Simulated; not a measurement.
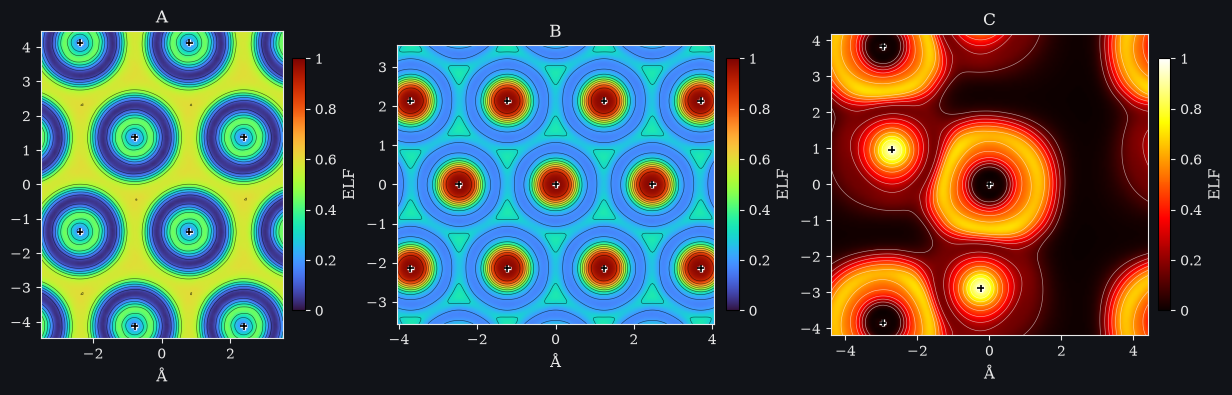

The ELF of 3 systems, each on a plane through atoms (crosses mark nuclei in the plane).

Method: Kohn-Sham DFT of a periodic cell, PBE, built-in PAW.

System 1: Co, the (001) plane of the conventional cell. Space group P6₃/mmc; a cell that goes back to a database of computed crystals (as listed there, or changed since), not necessarily the ambient phase; computed pressure about 5 GPa in this cell; spin-polarised.

```xyz
4
Lattice="2.4706 0.0000 0.0000 -1.2353 2.1396 0.0000 0.0000 0.0000 8.0882" Properties=species:S:1:pos:R:3 pbc="T T T"
Co    1.2353    0.7132    6.0662
Co    0.0000    0.0000    4.0441
Co    0.0000    1.4264    2.0221
Co    0.0000    0.0000    0.0000
```

System 2: CdTe, the (100) plane of the conventional cell. Space group Cmc2₁; a cell that goes back to a database of computed crystals (as listed there, or changed since), not necessarily the ambient phase.

System 3: Mg, the (001) plane of the conventional cell. Space group P1; a structure from a database of computed crystals, not necessarily the ambient phase; changed on purpose from its base cell (atoms moved at random by about 0.05 A).

**Match each panel to its system.**

Panel A is system 3, Mg: the plane holds Mg. Mg–Mg (3.18 Å): the ELF reaches about 0.55 near the midpoint. Panel B is system 1, Co: the plane holds Co. Co–Co (2.47 Å): the ELF is about 0.25 at the midpoint; no localised pair shows between them. Panel C is system 2, CdTe: the plane holds Te and Cd. Cd–Te (2.88 Å): the ELF is about 0.50 at the midpoint and 0.15 at its lowest between the atoms.

Time and hardware: 3 timed runs behind this (PBE single point; inputs of 4 atoms) took 13 to 39 s of wall time each, on 1 to 2 threads of AMD EPYC 7B13 (Zen 3) or Intel Xeon at 2.3 GHz. Launch command of the longest: `dft run input.yaml --threads 1 --pin off --max-ram 3584MiB --backend cpu --events-out ev --progress --plain --runs-dir out`. The hosts were shared, and the program was a development build.
